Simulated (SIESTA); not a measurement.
## Energy of HgTe along an even scaling of the cell

System: HgTe (6 atoms in the cell).
Method: Kohn-Sham DFT of a periodic cell, PBEsol, PseudoDojo 0.4 standard, converted to PSML, no spin polarisation (SIESTA 5.4.2).

The 7 runs differ only in the geometry, by an even scaling of the cell at fixed fractional positions. The structure derives from a Materials Project entry.

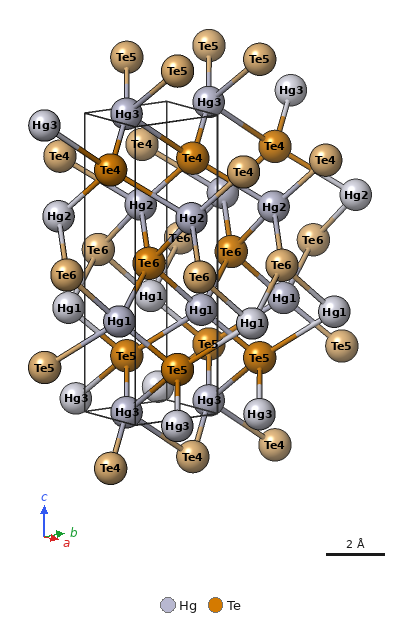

Figure 1. The structure of run 4 (ball-and-stick view of the cell of the calculation, repeated 1 × 2 × 1, seen slightly off an axis; neighbours outside the cell are drawn fainter; atoms are numbered from 1 in the order of the input). An atom can appear more than once, as a periodic image.

**Input of run 4**
```
SystemName                      HgTe
SystemLabel                     HgTe
NumberOfSpecies                 2
NumberOfAtoms                   6
%block ChemicalSpeciesLabel
  1  80 Hg
  2  52 Te
%endblock ChemicalSpeciesLabel

LatticeConstant                 1.0 Ang
%block LatticeVectors
     4.6554375016     0.0000000000     0.0000000000
    -2.3277187508     4.0317271421     0.0000000000
     0.0000000000     0.0000000000    10.4231886400
%endblock LatticeVectors
AtomicCoordinatesFormat         Fractional
%block AtomicCoordinatesAndAtomicSpecies
     0.6838584700     0.0000000000     0.3333333333  1  Hg
     0.0000000000     0.6838584700     0.6666666667  1  Hg
     0.3161415300     0.3161415300     0.0000000000  1  Hg
     0.5144290500     0.0000000000     0.8333333333  2  Te
     0.0000000000     0.5144290500     0.1666666667  2  Te
     0.4855709500     0.4855709500     0.5000000000  2  Te
%endblock AtomicCoordinatesAndAtomicSpecies

%block kgrid.MonkhorstPack
    5   0   0  0.0
    0   5   0  0.0
    0   0   2  0.0
%endblock kgrid.MonkhorstPack
XC.Functional                   GGA
XC.Authors                      PBEsol
PAO.BasisSize                   DZP
PAO.EnergyShift                 0.003 Ry
Mesh.Cutoff                     800 Ry
OccupationFunction              FD
ElectronicTemperature           0.05 eV
MaxSCFIterations                120
SCF.MustConverge                false
SCF.Mixer.Method                Pulay
SCF.Mixer.Weight                0.25
SCF.Mixer.History               8
SCF.DM.Tolerance                5.0e-05
SCF.H.Tolerance                 1.0e-03 eV
WriteForces                     true
Charge.Mulliken                 end
%block PAO.Basis
  Hg 5
  n=5 0 2
    2.588 0.000
  n=6 0 2
    5.681 0.000
  n=5 1 2
    3.064 0.000
  n=6 1 1
    5.681
  n=5 2 2
    4.967 0.000
  Te 4
  n=5 0 2
    5.613 0.000
  n=5 1 2
    7.253 0.000
  n=4 2 2
    3.260 0.000
  n=5 2 1
    7.253
%endblock PAO.Basis
```

Command:
```bash
siesta HgTe.fdf > HgTe.out 2>&1
```

Run 2 differs from it as follows:
```diff
-     4.6554375016     0.0000000000     0.0000000000
-    -2.3277187508     4.0317271421     0.0000000000
-     0.0000000000     0.0000000000    10.4231886400
+     4.5925184711     0.0000000000     0.0000000000
+    -2.2962592355     3.9772376633     0.0000000000
+     0.0000000000     0.0000000000    10.2823174708
```

**Results, with one run withheld**

```tsv
run	volume per atom (Å³)	free energy per atom, from the lowest run given (meV)	pressure (GPa)	gap on the mesh (eV)
1	30.650	0.00	0.64	0.76
2	31.302	?	?	?
3	31.954	3.55	−1.39	0.70
4	32.606	10.89	−2.19	0.67
5	33.258	21.32	−2.92	0.65
6	33.911	34.61	−3.58	0.63
7	34.563	50.37	−4.12	0.61
```

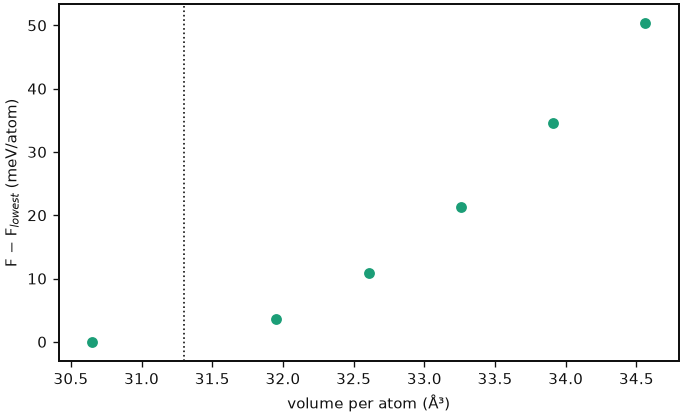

Figure 2. Free energy per atom of the runs given; the dotted line marks run 2.

What should run 2 give?

A cubic polynomial in V^(−2/3) (the Birch–Murnaghan form), fitted to the 6 runs given, misses them by at most 0.02 meV per atom. With x = V^(−2/3) − 0.09763 Å⁻², it reads F = 13.387 − 7553.1 x + 1.0062e+06 x² + 2.9259e+06 x³ (meV per atom). At run 2 it gives −0.21 meV per atom, and the run itself gives −0.33. The slope of the fit gives a pressure −dF/dV of −0.46 GPa there, and the run prints −0.46 GPa. The fit has its minimum at 31.005 Å³ per atom, where V d²F/dV² gives 49 GPa. Cell shape and fractional positions are held, so this is the stiffness under even scaling; the relaxed bulk modulus wasn't computed. The gap on the mesh goes, without turning, from 0.76 eV in run 1 to 0.61 eV in run 7; run 2 has 0.73 eV. These are gaps of this functional on this mesh, which can miss the band edges; they aren't the measured gap.

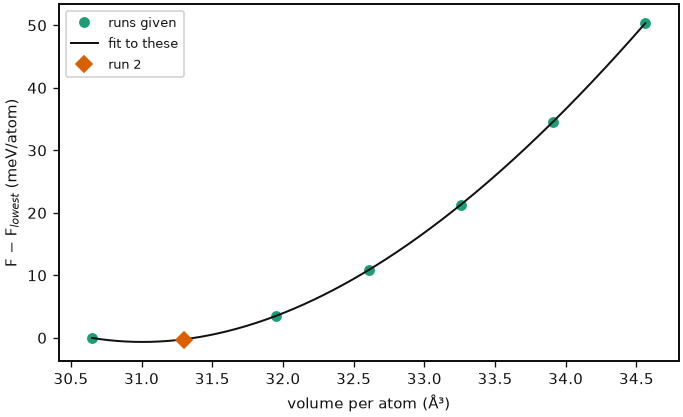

Figure 3. The fit and the withheld run.

**Some lines of the output (run 2)**
```
[...]
outcell: Cell volume (Ang**3)        :    187.8121
stepf: Fermi-Dirac step function
siesta: Etot    =    -22061.220941
siesta: FreeEng =    -22061.221043
        iscf     Eharris(eV)        E_KS(eV)     FreeEng(eV)     dDmax    Ef(eV) dHmax(eV)
siesta: E_KS(eV) =           -22137.4927
siesta: E_KS - E_eggbox =    -22137.4927
siesta: Etot    =    -22137.492736
siesta: FreeEng =    -22137.492762
siesta:         Fermi =      -2.678527
siesta: Cell volume =        187.812055 Ang**3
    Orbital volume contribution        =           4.130181 eV
```

Notes: Points of doubt noted for this run: mulliken charges of long orbitals; valence orbitals made in semicore potential. Spin–orbit coupling is left out, which matters for Hg. With a small basis of atomic orbitals these values can differ much from converged plane-wave results.

Timing: 7 timed runs behind this (PBEsol single point; inputs of 6 atoms) took 55 to 62 s of wall time each (median 58 s), on one thread of Arm Neoverse V2. Launch command of the longest: `siesta < HgTe.fdf > HgTe.out 2>&1`. The hosts were shared with other jobs, which can slow a run.
